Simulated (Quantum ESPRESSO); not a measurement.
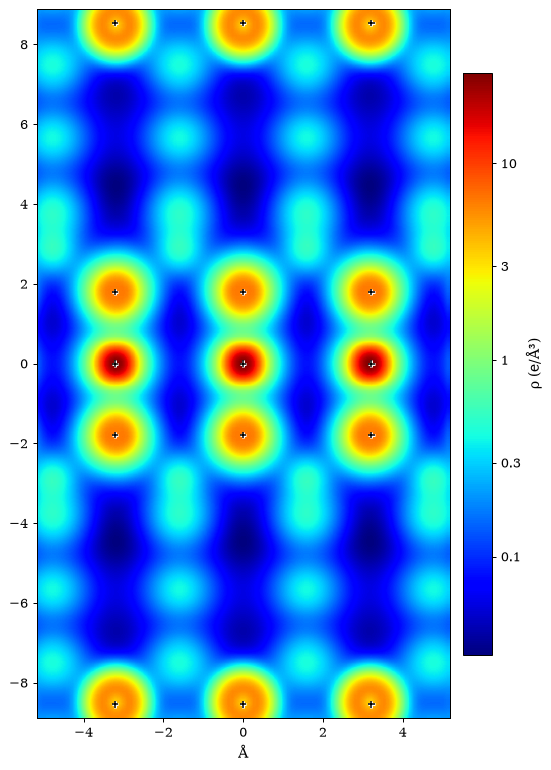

The valence pseudo-density on a plane through atoms (crosses mark nuclei in the plane).

Level of theory: Kohn-Sham DFT of a periodic cell, PBE, SSSP 1.3 efficiency PBE (Quantum ESPRESSO).

Candidates:
A. TiO₂, a = 4.55 Å, b = 5.52 Å, c = 4.91 Å, α = 90.00°, β = 90.00°, γ = 90.00°. Space group Pbcn; a cell that goes back to a database of computed crystals (as listed there, or changed since), not necessarily the ambient phase; computed pressure about 4 GPa in this cell.
B. ScCuO₂, a = 3.22 Å, b = 3.22 Å, c = 17.09 Å, α = 90.00°, β = 90.00°, γ = 120.00°. Space group R-3m; not relaxed (largest force 0.9 eV/Å); computed pressure about 3 GPa in this cell.

Q: Which system is this?

A: Candidate B: ScCuO₂ on the (010) plane of the conventional cell, which holds Cu, Sc and O. Cu–O (1.80 Å): ρ is about 0.87 e/Å³ halfway.

Cost: of two timed runs behind this (PBE single point; inputs of 4 to 12 atoms), the shorter took 2.7 min of wall time and the longer 6.3 min, on 2 MPI ranks of AMD EPYC (Zen 3) or Arm Neoverse V2. The hosts were shared with other jobs. Quantum ESPRESSO was version 7.5.
